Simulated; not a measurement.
## Geometry relaxation of Al$_{4}$As$_{5}$ (part 2 of 2)

Al$_{4}$As$_{5}$ (slab, 9 atoms in the cell); DFT PBEsol, scalar-relativistic, plane waves, PAW, no spin polarisation; cutoff 420 eV, 7×7×1 k-mesh, Gaussian smearing of 0.05 eV. The structure derives from an entry of the Crystallography Open Database. The input holds or restrains some coordinates. It belongs to a series of runs on one base structure; here: clean surface, atoms relaxed.

Geometry of the input (Å; fractional positions):
```
4.0028  0.0000  0.0000
0.0000  4.0028  0.0000
0.0000  0.0000  29.3216
As 0.0000  0.5000  0.3069
Al 0.5000  0.5000  0.3552
As 0.5000  0.0000  0.4035
Al 0.0000  0.0000  0.4517
As 0.0000  0.5000  0.5000
Al 0.5000  0.5000  0.5483
As 0.5000  0.0000  0.5965
Al 0.0000  0.0000  0.6448
As 0.0000  0.5000  0.6931
```

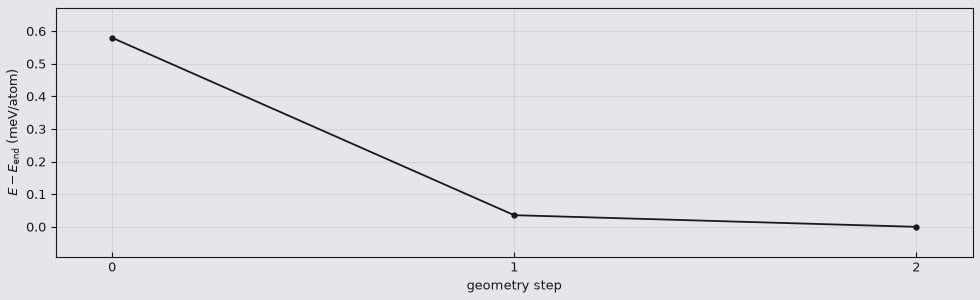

Progress of the restrained relaxation, step by step (the first geometry is step 0 here and step 1 in the log).

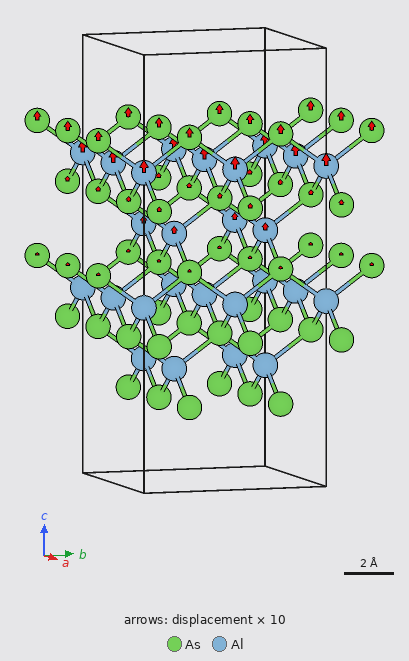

The starting structure with the displacements as red arrows, magnified 10 times (ball-and-stick view of the 2 × 2 repeat of the cell, with the vacuum cut short, with bonded neighbours outside it, seen slightly off an axis). Al8 moves most: 0.057 Å. Largest moves by element: Al 0.057 Å, As 0.042 Å. The cell doesn't change. Distances before and after: As7–Al8 2.451 → 2.471 Å, Al4–As5 2.451 → 2.460 Å, Al8–As9 2.451 → 2.443 Å. Over 2 geometry steps the energy falls by 0.6 meV per atom. The largest force component left free by the constraints goes from 0.21 to 0.01 eV/Å. (Atoms are counted from 1 in the order of the input.)

```
SCF converged after 6 iterations
Free energy (F): -26163.250389 eV
Harris-Foulkes:  -26163.250389 eV  (|F-HF|=2.64e-8)
Internal energy: -26163.238316 eV  (E = F + TS)
E sigma→0 (E₀):  -26163.244352 eV
Entropy (-TS):   -0.012074 eV (-1.342 meV/atom)
Fermi energy:    -0.658869 eV
Dipole field:    D = 0.000197 V/Å  (p = 0.000512 e·Å, saw-weighted, corrected)
Work function:   Φ+ = 6.0711 eV   Φ− = 6.0768 eV
Levels:          The Fermi level and band energies are counted from a zero that moves with the ramp; work functions are not
--- Per-component energies (eV) ---
  E_band       = -1941.406198
  E_kinetic    = 603.107394
  E_local      = -70467.163099  (includes V_loc(G=0)·N_el)
  E_nonlocal   = -3299.643586
  E_hartree    = 35293.802467
  E_xc         = -545.852408
  E_vxc        = -506.013838  (∫ρ·V_xc dr)
  E_paw        = -10784.074102  (= ΣΔE_a)
  E_vpaw       = 1140.729882  (= ΣTr[D̂ρ^β])
  E_aug_tail   = 0.000029  (compensation charges beyond the density's cutoff)
  E_efield     = 0.000000  (sawtooth field / dipole correction)
  E_vefield    = -0.000289  (∫n·V_field dr)
  E_ewald      = 23031.676290
  E_core_change = 4.908700  (= ΣΔE_core)
  E_smearing   = -0.012074  (= −TS)
  E_closure    = 0.000000  (closes the sum)
  Σ components = -26163.250389   (vs F -26163.250389, Δ=0.00e0)
--- Forces (eV/Å), atoms counted from 1 ---
  atom   1  As     0.00000000     0.00000000     0.03552466
  atom   2  Al     0.00000000     0.00000000    -0.20410209
  atom   3  As     0.00000000     0.00000000     0.18338593
  atom   4  Al     0.00000000     0.00000000    -0.00758837
  atom   5  As     0.00000000     0.00000000    -0.00807089
  atom   6  Al     0.00000000     0.00000000     0.00842610
  atom   7  As     0.00000000     0.00000000    -0.00557931
  atom   8  Al     0.00000000     0.00000000     0.00840042
  atom   9  As     0.00000000     0.00000000    -0.01040611
  max |Σ_I F_I| component: 9.65e-6 eV/Å
--- Band table (eV; the first three rows and the last of 16) ---
  k-point 0: bands = ["-35.2023", "-35.1844", "-35.1620", "-35.1580", "-35.1571", "-35.1504", "-35.1482", "-35.1472", "-35.1461", "-35.1424", "-35.1371", "-35.1358", "-35.1324", "-35.1259", "-35.1208", "-35.1130", "-35.1097", "-35.1087", "-35.1082", "-35.0911", "-35.0796", "-35.0011", "-34.9934", "-34.9834", "-34.9756", "-12.3513", "-11.8553", "-11.2164", "-10.3661", "-10.2177", "-5.5014", "-4.2361", "-2.7792", "-2.6130", "-2.6017", "-2.0826", "-2.0545", "-1.3931", "-1.3579", "-1.2760", "-0.6983", "-0.6731", "-0.4841", "0.5039", "0.5050", "1.0713", "1.6974", "2.1386", "2.1524", "2.3927", "3.0459", "3.1093", "3.3177"]
  k-point 1: bands = ["-35.2022", "-35.1844", "-35.1618", "-35.1580", "-35.1572", "-35.1505", "-35.1483", "-35.1471", "-35.1461", "-35.1424", "-35.1371", "-35.1359", "-35.1324", "-35.1260", "-35.1206", "-35.1130", "-35.1097", "-35.1086", "-35.1082", "-35.0909", "-35.0797", "-35.0011", "-34.9934", "-34.9835", "-34.9754", "-12.2237", "-11.7438", "-11.1370", "-10.3134", "-10.1868", "-5.4911", "-4.4831", "-3.4372", "-3.1679", "-2.4835", "-2.4144", "-2.2730", "-1.9562", "-1.4077", "-1.2994", "-0.7386", "-0.6787", "-0.6446", "0.0444", "0.5608", "1.4897", "2.2467", "2.6013", "2.7632", "2.8756", "3.4323", "3.6519", "4.0089"]
  k-point 2: bands = ["-35.2017", "-35.1842", "-35.1614", "-35.1580", "-35.1574", "-35.1506", "-35.1484", "-35.1469", "-35.1462", "-35.1424", "-35.1371", "-35.1361", "-35.1324", "-35.1261", "-35.1200", "-35.1132", "-35.1098", "-35.1083", "-35.1082", "-35.0905", "-35.0798", "-35.0011", "-34.9934", "-34.9837", "-34.9750", "-11.8674", "-11.4505", "-10.9732", "-10.2653", "-10.0834", "-5.6298", "-5.2248", "-4.4948", "-3.9421", "-3.4058", "-2.6129", "-2.1537", "-1.7700", "-1.7006", "-1.1911", "-1.0266", "-0.8435", "-0.7384", "-0.4640", "0.6841", "1.9762", "2.3493", "2.4857", "2.8212", "4.0465", "4.3367", "4.3513", "4.6790"]
  k-point 15: bands = ["-35.2010", "-35.1831", "-35.1599", "-35.1584", "-35.1575", "-35.1510", "-35.1485", "-35.1466", "-35.1464", "-35.1427", "-35.1363", "-35.1362", "-35.1326", "-35.1264", "-35.1188", "-35.1133", "-35.1103", "-35.1086", "-35.1079", "-35.0890", "-35.0802", "-35.0014", "-34.9923", "-34.9838", "-34.9746", "-10.6965", "-10.5974", "-10.5524", "-9.7141", "-9.7126", "-5.8678", "-5.7497", "-5.4285", "-5.3723", "-3.7287", "-3.6533", "-3.1253", "-2.9068", "-2.8725", "-2.8280", "-2.5644", "-1.3375", "-1.2389", "-1.1851", "-1.1677", "1.6133", "1.7758", "2.3903", "2.5553", "3.2185", "3.5102", "3.8140", "4.3126"]
--- Relaxed structure (3 steps of the walk, 3 accepted, 0 SCFs on fresh bases) ---
  F+E_penalty+E_count = -26163.25038909 eV   max|allowed force component| = 1.041e-2 eV/Å
  atoms:
    - { symbol: As, position: [0.0, 0.5, 0.3069409593] }
    - { symbol: Al, position: [0.5, 0.5, 0.3552057195] }
    - { symbol: As, position: [0.5, 0.0, 0.4034704797] }
    - { symbol: Al, position: [0.0, 0.0, 0.45173523979999997] }
    - { symbol: As, position: [0.0, 0.5, 0.500503908555603] }
    - { symbol: Al, position: [0.5, 0.5, 0.5494017756295584] }
    - { symbol: As, position: [0.5, 0.0, 0.5973038832344852] }
    - { symbol: Al, position: [0.0, 0.0, 0.6467364552388808] }
    - { symbol: As, position: [0.0, 0.5, 0.6945006738226074] }
```

Trajectory as extended XYZ (Å, eV, eV/Å), 3 frames, from step=1 to step=3
```
9
Lattice="4.0028 0.0000 0.0000 0.0000 4.0028 0.0000 0.0000 0.0000 29.3216" Properties=species:S:1:pos:R:3:forces:R:3 step=1 energy=-26163.24517
As    0.0000    2.0014    9.0000    0.0000   0.0000   0.0420
Al    2.0014    2.0014   10.4152    0.0000   0.0000  -0.2125
As    2.0014    0.0000   11.8304    0.0000   0.0000   0.1897
Al    0.0000    0.0000   13.2456    0.0000   0.0000  -0.1301
As    0.0000    2.0014   14.6608    0.0000   0.0000   0.0000
Al    2.0014    2.0014   16.0760    0.0000   0.0000   0.1301
As    2.0014    0.0000   17.4912    0.0000   0.0000  -0.1897
Al    0.0000    0.0000   18.9064    0.0000   0.0000   0.2125
As    0.0000    2.0014   20.3216    0.0000   0.0000  -0.0420
9
Lattice="4.0028 0.0000 0.0000 0.0000 4.0028 0.0000 0.0000 0.0000 29.3216" Properties=species:S:1:pos:R:3:forces:R:3 step=2 energy=-26163.25007
As    0.0000    2.0014    9.0000    0.0000   0.0000   0.0383
Al    2.0014    2.0014   10.4152    0.0000   0.0000  -0.2084
As    2.0014    0.0000   11.8304    0.0000   0.0000   0.1889
Al    0.0000    0.0000   13.2456    0.0000   0.0000  -0.0100
As    0.0000    2.0014   14.6768    0.0000   0.0000  -0.0160
Al    2.0014    2.0014   16.1083    0.0000   0.0000   0.0316
As    2.0014    0.0000   17.5180    0.0000   0.0000  -0.0505
Al    0.0000    0.0000   18.9608    0.0000   0.0000   0.0569
As    0.0000    2.0014   20.3680    0.0000   0.0000  -0.0309
9
Lattice="4.0028 0.0000 0.0000 0.0000 4.0028 0.0000 0.0000 0.0000 29.3216" Properties=species:S:1:pos:R:3:forces:R:3 step=3 energy=-26163.25039
As    0.0000    2.0014    9.0000    0.0000   0.0000   0.0355
Al    2.0014    2.0014   10.4152    0.0000   0.0000  -0.2041
As    2.0014    0.0000   11.8304    0.0000   0.0000   0.1834
Al    0.0000    0.0000   13.2456    0.0000   0.0000  -0.0076
As    0.0000    2.0014   14.6756    0.0000   0.0000  -0.0081
Al    2.0014    2.0014   16.1093    0.0000   0.0000   0.0084
As    2.0014    0.0000   17.5139    0.0000   0.0000  -0.0056
Al    0.0000    0.0000   18.9633    0.0000   0.0000   0.0084
As    0.0000    2.0014   20.3639    0.0000   0.0000  -0.0104
```

Key numbers

| quantity | value |
| --- | --- |
| outcome | converged under the restraints of the input |
| electrons treated | 87 |
| free energy | −26163.2504 eV |
| work function, top face | 6.07 eV |
| work function, bottom face | 6.08 eV |
| Fermi energy | −0.659 eV |
| gap on the k-point mesh | none (metallic) |
| final volume | 469.80 Å³ |
| work function (upper face) | 6.07 eV |
| largest force (length of the vector) at the end, held atoms and coordinates included | 0.204 eV/Å |
| hardware | 1 thread of Arm Neoverse V2, 128 GiB of memory available, shared host |
| wall time | 2.1 min |
| peak memory | 0.67 GiB |
